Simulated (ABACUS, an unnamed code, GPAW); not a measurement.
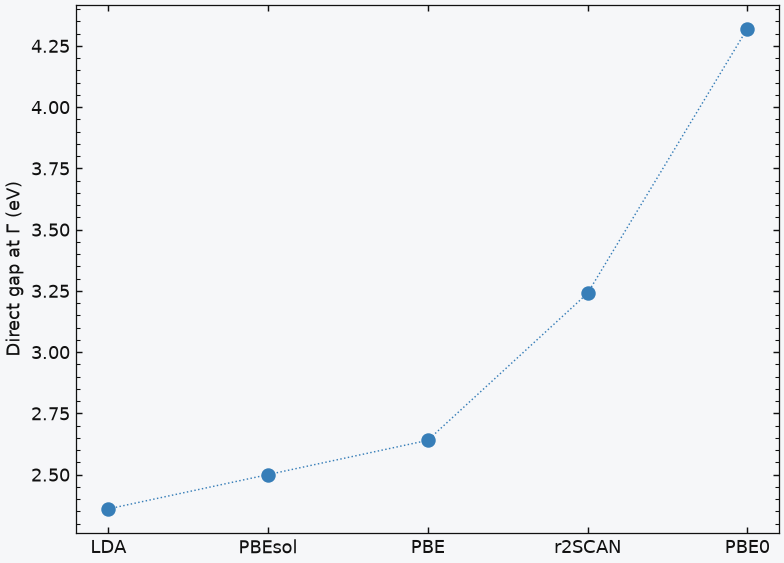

Direct gap at Γ, by several methods on one cell of CdI2-type CdI₂, space group P-3m1, 3 atoms in the cell; a = 4.244 Å, c = 6.859 Å (hexagonal axes). All runs are without spin-orbit coupling and carry no moments. The smallest gap is indirect or lies off these points.

### How do the methods rank at Γ?

From low to high: LDA 2.36, PBEsol 2.50, PBE 2.64, r2SCAN 3.24, PBE0 4.32 eV.

| method | program | Γ (eV) |
| --- | --- | --- |
| LDA | unnamed code | 2.36 |
| PBEsol | ABACUS | 2.50 |
| PBE | GPAW | 2.64 |
| r2SCAN | GPAW | 3.24 |
| PBE0 | unnamed code | 4.32 |

Settings. LDA: unnamed-code PAW, 7×7×4 k mesh, 420 eV cutoff, Fermi-Dirac smearing of 0.05 eV (unnamed code). PBEsol: GBRV ultrasoft 1.5 PBE, 6×6×3 k mesh, 544 eV cutoff, Fermi-Dirac smearing of 0.05 eV (ABACUS). PBE: GPAW PAW data sets (gpaw-data 1.2.1), 6×6×3 k mesh, 450 eV cutoff, Fermi-Dirac smearing of 0.05 eV (GPAW 26.7.0). r2SCAN: GPAW PAW data sets (gpaw-data 1.2.1), 6×6×3 k mesh, 600 eV cutoff, Fermi-Dirac smearing of 0.05 eV (GPAW 26.7.0). PBE0: unnamed-code PAW, 6×6×4 k mesh, 420 eV cutoff, Fermi-Dirac smearing of 0.05 eV (unnamed code).

These are five of the 19 methods that were run on this cell. The runs come from different programs and meshes, which adds differences of its own. Spin-orbit coupling is left out, which matters for I. LDA, GGA and most meta-GGA functionals understate gaps. LDA, r2SCAN and PBE0: the PAW data sets were made with another functional. PBEsol: the potentials were made for another functional. Over all k points computed the smallest gap is 2.21 eV in LDA (mesh alone), 2.33 eV in PBEsol (mesh alone), 2.43 eV in PBE (mesh alone), 2.85 eV in r2SCAN and 4.05 eV in PBE0, and a mesh with an odd division can miss a smaller one.

Wall times with 3 atoms in the input: LDA single point in the unnamed code, 3.8 s on 2 threads; PBE0 band structure in the unnamed code, 88 s on one NVIDIA H100 GPU, with 2 threads. Each time covers all that its run computed. The hosts were shared, and the unnamed code was a development build.
